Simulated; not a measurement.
Zr₃N₄

The calculation's input:

```
crystal:
  lattice:
    - [-3.3878930479, 3.3878930479, 3.3878930479]
    - [3.3878930479, -3.3878930479, 3.3878930479]
    - [3.3878930479, 3.3878930479, -3.3878930479]
  atoms:
    - { symbol: Zr, position: [0.875, 0.125, 0.75] }
    - { symbol: Zr, position: [0.375, 0.25, 0.625] }
    - { symbol: Zr, position: [0.125, 0.75, 0.875] }
    - { symbol: Zr, position: [0.75, 0.875, 0.125] }
    - { symbol: Zr, position: [0.25, 0.625, 0.375] }
    - { symbol: Zr, position: [0.625, 0.375, 0.25] }
    - { symbol: "N", position: [0.6295710601, 0.6295710601, 0.6295710601] }
    - { symbol: "N", position: [0.5, 0.0, 0.3704289399] }
    - { symbol: "N", position: [0.0, 0.3704289399, 0.5] }
    - { symbol: "N", position: [0.3704289399, 0.5, 0.0] }
    - { symbol: "N", position: [0.0, 0.8704289399, 0.5] }
    - { symbol: "N", position: [0.8704289399, 0.5, 0.0] }
    - { symbol: "N", position: [0.1295710601, 0.1295710601, 0.1295710601] }
    - { symbol: "N", position: [0.5, 0.0, 0.8704289399] }
kpoints:
  mp_grid: { grid: [4, 4, 4] }
  band_path:
    path:
      - [0.0, 0.0, 0.0]
      - [0.5, -0.5, 0.5]
      - [0.0, 0.0, 0.5]
      - [0.25, 0.25, 0.25]
    npoints: 1
hamiltonian:
  xc: pbe0
scf:
  occupations: { method: fixed }
  n_extra_bands: 7
output:
  forces: true
  stress: true
  eigenvalues: true
  write_density: true
  write_potential: true
  elf: true
  volumetric_format: npy
```

Below, planes, directions and counts refer to the conventional cell (a = 6.78 Å, b = 6.78 Å, c = 6.78 Å, α = 90.00°, β = 90.00°, γ = 90.00°).

Space group I-43d; a cell that goes back to a database of computed crystals (as listed there, or changed since), not necessarily the ambient phase; started from the database structure prototype, which need not be the ambient phase; computed pressure about −4 GPa in this cell.

These are results of an electronic-structure code, DFT, PBE0, plane waves, PAW, not measurements.

Predict the valence pseudo-density and electron localisation function between the atoms.

Answer. Zr–N (2.22 Å): ρ at the midpoint is about 0.57 e/Å³; the ELF peaks at about 0.80 in the valence shell of N, 0.7 Å from its nucleus, and drops to about 0.20 between the two atoms; no localised pair shows between them.

Does the calculation make it a metal, or give it a gap?

Answer. It is gapped, with a Kohn–Sham gap of 2.3 eV on the k-point mesh, an upper bound to the gap of this method.

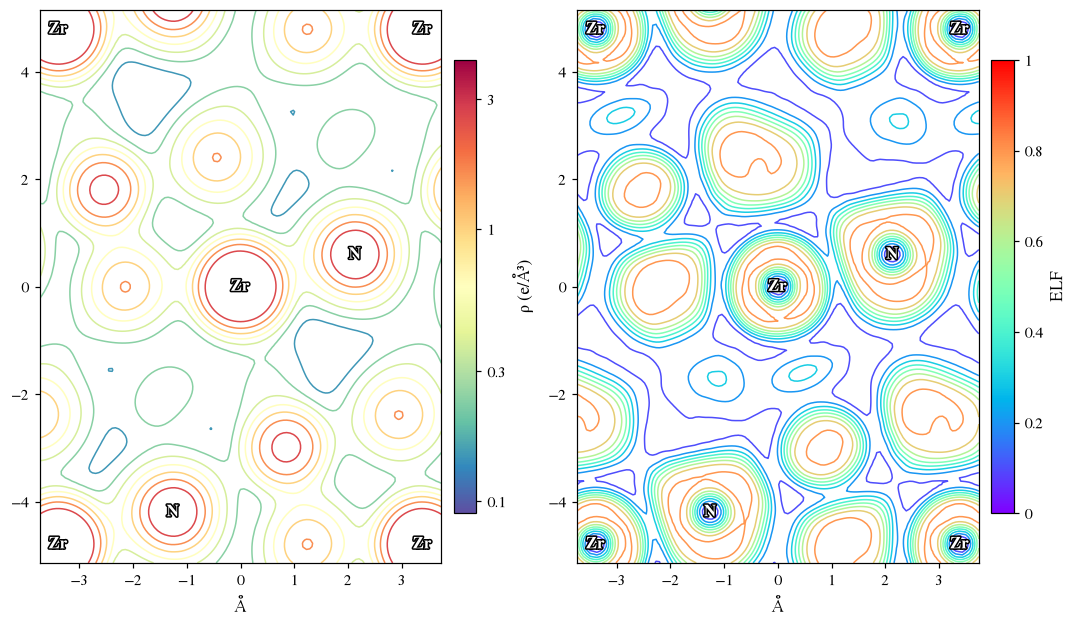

Computed valence pseudo-density and electron localisation function on the (110) plane of the conventional cell, in this order. Atoms just off the plane (Zr, 0.6 Å away and N, 0.6 Å away) can leave unmarked features too.

The density is the valence pseudo-density of a PAW calculation; it isn't the true density close to the nuclei.

Time and hardware: the PBE0 single point behind this (14 atoms in its input) took 91 s (wall time) on one NVIDIA H100 GPU, with 2 threads of AMD EPYC 7R13 (Zen 3). The host was shared, and the program was a development build.
